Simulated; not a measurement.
## Tl3VSe4: an electron-density study

Space group I-43m; computed without spin polarisation. The cell comes from a database of computed structures, not from a measurement.

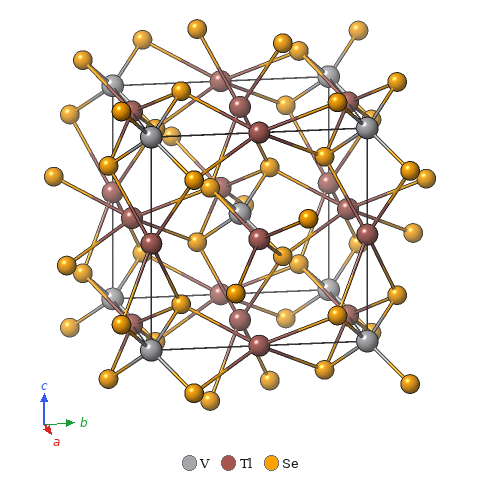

The conventional cell.

```xyz
16
Lattice="7.8387 0.0000 0.0000 0.0000 7.8387 0.0000 0.0000 0.0000 7.8387" Properties=species:S:1:pos:R:3 pbc="T T T"
V     0.0000    0.0000    0.0000
V     3.9194    3.9194    3.9194
Tl    0.0000    0.0000    3.9194
Tl    3.9194    3.9194    0.0000
Tl    0.0000    3.9194    0.0000
Tl    3.9194    0.0000    3.9194
Tl    3.9194    0.0000    0.0000
Tl    0.0000    3.9194    3.9194
Se    2.6016    2.6016    2.6016
Se    6.5210    6.5210    6.5210
Se    6.5210    1.3178    1.3178
Se    2.6016    5.2371    5.2371
Se    1.3178    6.5210    1.3178
Se    5.2371    2.6016    5.2371
Se    1.3178    1.3178    6.5210
Se    5.2371    5.2371    2.6016
```

These are results of an electronic-structure code, DFT PBE, scalar-relativistic, plane waves, PAW, not measurements.

Core electrons are frozen (PAW), so the maps are meaningful between the atoms, not at the nuclei.

## 1. Bonding charge

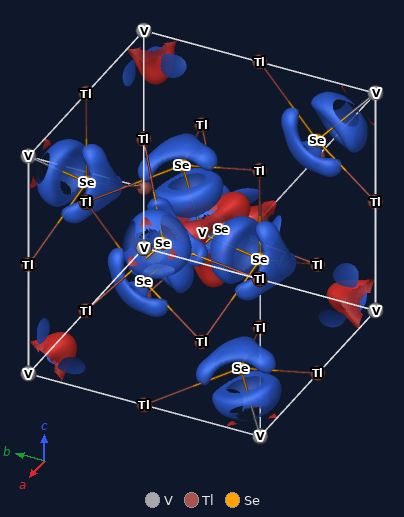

Density of the crystal less the sum of free-atom densities: blue surfaces at +0.02 and red ones at −0.02 e/Å³, in the conventional cell seen at an oblique angle (the regions close to the nuclei are left out). Cores are masked to 0.9 Å (V), 0.9 Å (Tl) and 0.8 Å (Se).

What does the deformation density say about the bonding?

Se–V (2.28 Å): Δρ is +0.19 e/Å³ at the midpoint, where it peaks: bond charge of a polar bond.
- Se–Tl (3.20 Å): Δρ is +0.012 e/Å³ at the midpoint, so little or no bond charge builds up halfway.
- Over the whole cell, outside the masked cores, the largest gain, 0.19 e/Å³, lies 1.1 Å from a vanadium nucleus and 1.2 Å from a selenium one, and the largest loss, 0.05 e/Å³, lies 1.1 Å from a vanadium nucleus.
- In all about 0.16 e an atom is rearranged against the free atoms.
- Bader charges: V +1.32, Tl +0.53 and Se −0.73 e.

## 2. One group of states

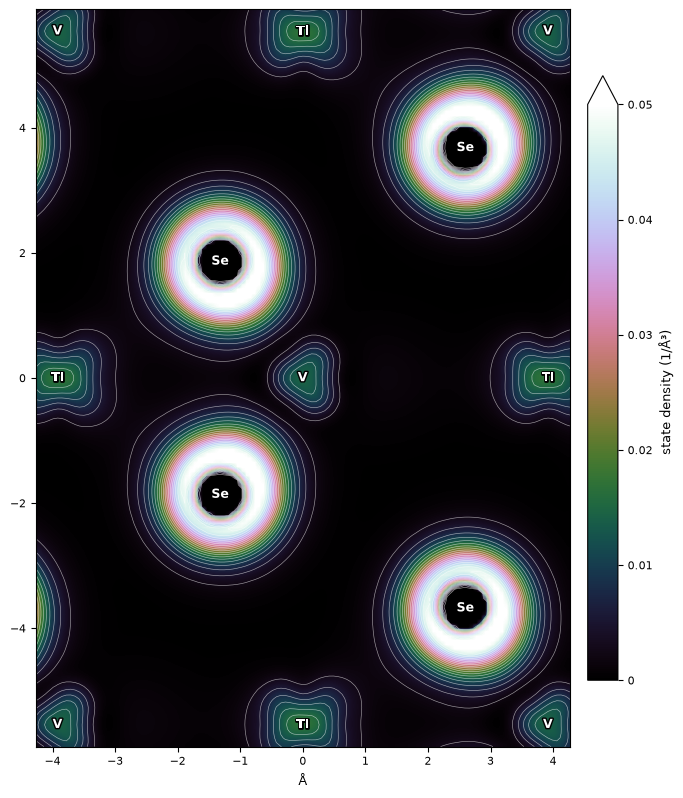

Density of the Kohn–Sham states from −12.1 to −11.3 eV about the valence-band maximum (a separate group of bands), scaled to one electron a cell: a map on the (011̄) plane of the conventional cell.

Which atoms and orbitals make up these states?

Projected on a minimal set of atomic orbitals (Löwdin), they are Se 4s (80 %).
- In space (atomic cells sized by Bader volumes) the density divides as Se about 90 %, Tl about 10 % and V little.
- The group holds 8 electrons when full, in the cell of the calculation (8 atoms).

## 3. Change of volume

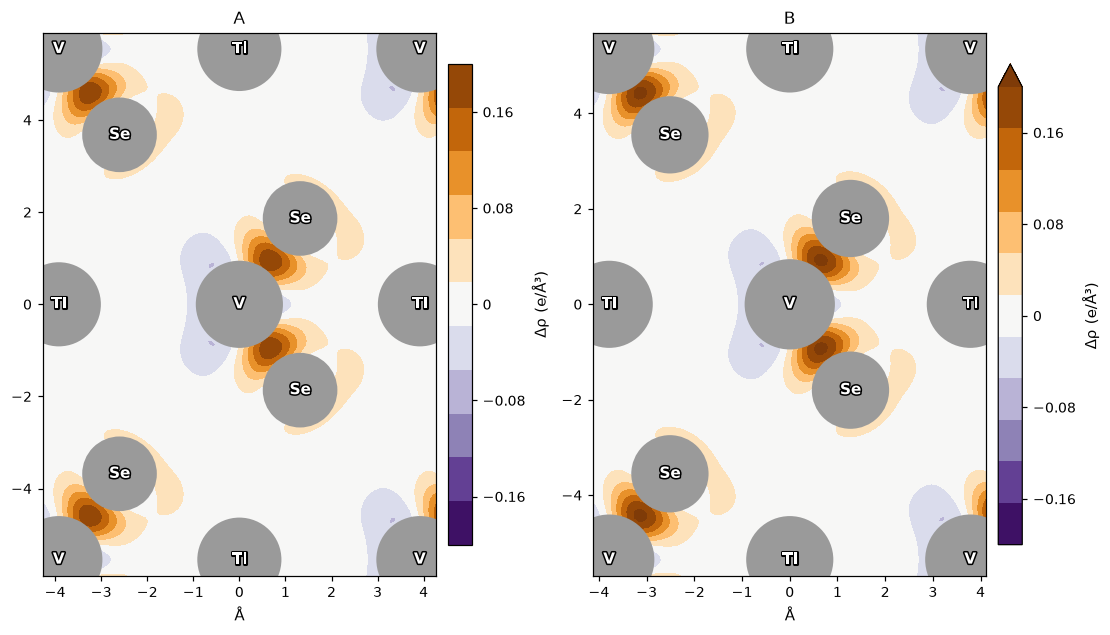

Tl3VSe4: deformation density on the (110) plane of the conventional cell at two volumes, with the same fractional coordinates and one colour scale. Grey discs cover the cores. Panel B has 90 % of the volume of panel A.

What changes between the database cell and the scaled one?

From A to B, Se–Tl goes from 3.20 to 3.09 Å, and Δρ at its midpoint from +0.012 to +0.013 e/Å³. The pressure is 0.9 GPa in A and 6.5 GPa in B. Bader charges in A: V +1.32, Tl +0.53 and Se −0.73 e; in B: V +1.27, Tl +0.51 and Se −0.70 e. The rearranged charge is 0.16 e an atom in A and 0.16 e in B. The scaled cell isn't relaxed: forces reach 1.5 eV/Å.

## 4. Moving an atom

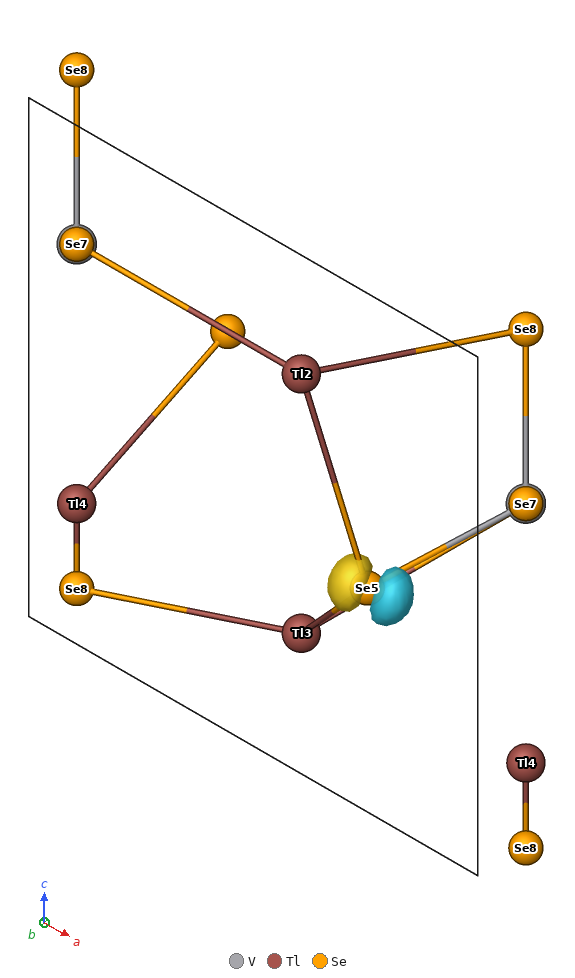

Tl3VSe4: one atom of the 8-atom cell (and its periodic copies) was moved a little. Density after less density before, yellow at +3 and cyan at −3 e/Å³, seen along the b axis; cell a = 6.79 Å, b = 6.79 Å, c = 6.79 Å, α = 109.47°, β = 109.47°, γ = 109.47°. The lobes lie largely inside the PAW sphere, where the density is a smoothed one.

Which atom moved, and which way?

Se5 moved towards the yellow lobe, to the left in the picture. In the run the shift was 0.10 Å roughly along [−2 −1 0] in the axes of the cell drawn.

What restoring force does the calculation give for this move?

The force on it changes by 0.53 eV/Å along the move, against it: a stiffness of about 5.3 eV/Å² for this sublattice shift.

## 5. Putting it together

Charge passes from V (Pauling electronegativity 1.63, the largest loss an atom) to Se (2.55, the largest gain), the direction that the scale predicts; the Bader charges fall short of whole formal charges, as they usually do. The two pressures give a mean stiffness −ΔP/Δln V of about 53 GPa over this range, with the atoms held at their fractional positions.

Time and hardware: 4 timed runs behind this (inputs of 8 atoms) took 10 to 64 s of wall time each, on 2 threads of Intel Xeon 6975P-C (Granite Rapids). Launch command: `dft run input.yaml --threads 2 --pin off --max-ram 4096MiB --backend cpu --events-out ev --progress --plain --runs-dir out`. The hosts were shared, and the program was a development build.
